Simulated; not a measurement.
Structure data:

Space group P6_3mc (No. 186). a = 3.315 Å, b = 3.315 Å, c = 5.118 Å, α = 90.00°, β = 90.00°, γ = 120.00°
```tsv
atom	site	symmetry	x	y	z
Mg	2b	3m.	0.3333	0.6667	0.0062
O	2b	3m.	0.3333	0.6667	0.3984
```

> Say what kind of structure these coordinates give.

The stoichiometry is MgO. The atoms follow space group P6_3mc (No. 186); the Bravais lattice is primitive hexagonal. It belongs to the family called wurtzite. Atoms per cell: 4 (2 Mg, 2 O). Each Mg is bonded to four O in a tetrahedral arrangement at 1.99 to 2.01 Å. Around each O lie four Mg in a tetrahedral arrangement at 1.99 to 2.01 Å. The bonds build a three-dimensional framework.

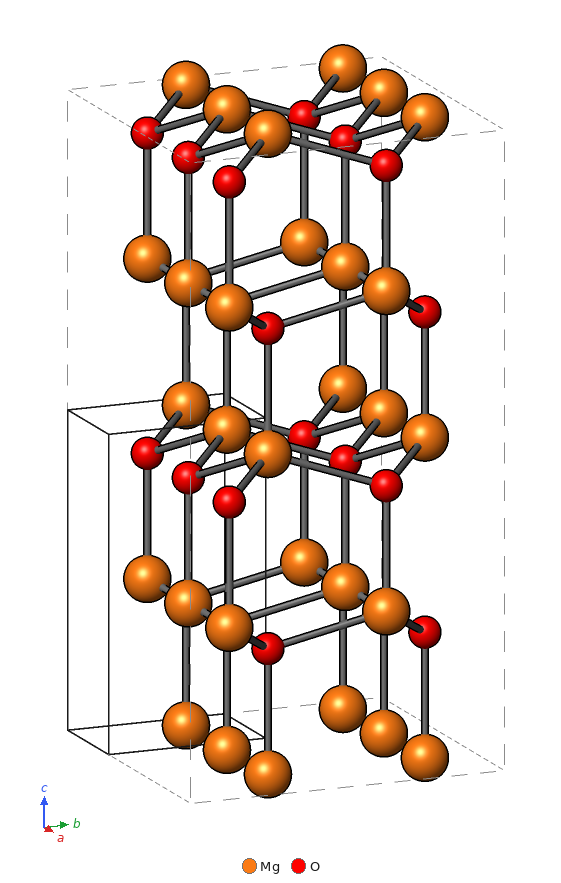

The crystal in a ball-and-stick representation, seen slightly off an axis. The structure is repeated 3×2×2 times; solid lines mark one conventional unit cell.

It goes back to a structure based on an entry of the Materials Project. The geometry was optimised with DFT PBE, scalar-relativistic, plane waves, PAW.

Cost: a run of the PBE cell relaxation behind this (4 atoms in its input) took 15 s of wall time on 4 threads of Intel Xeon Platinum 8259CL (Skylake/Cascade Lake), with a peak memory of 0.47 GiB. The host was shared, and the program was a development build.
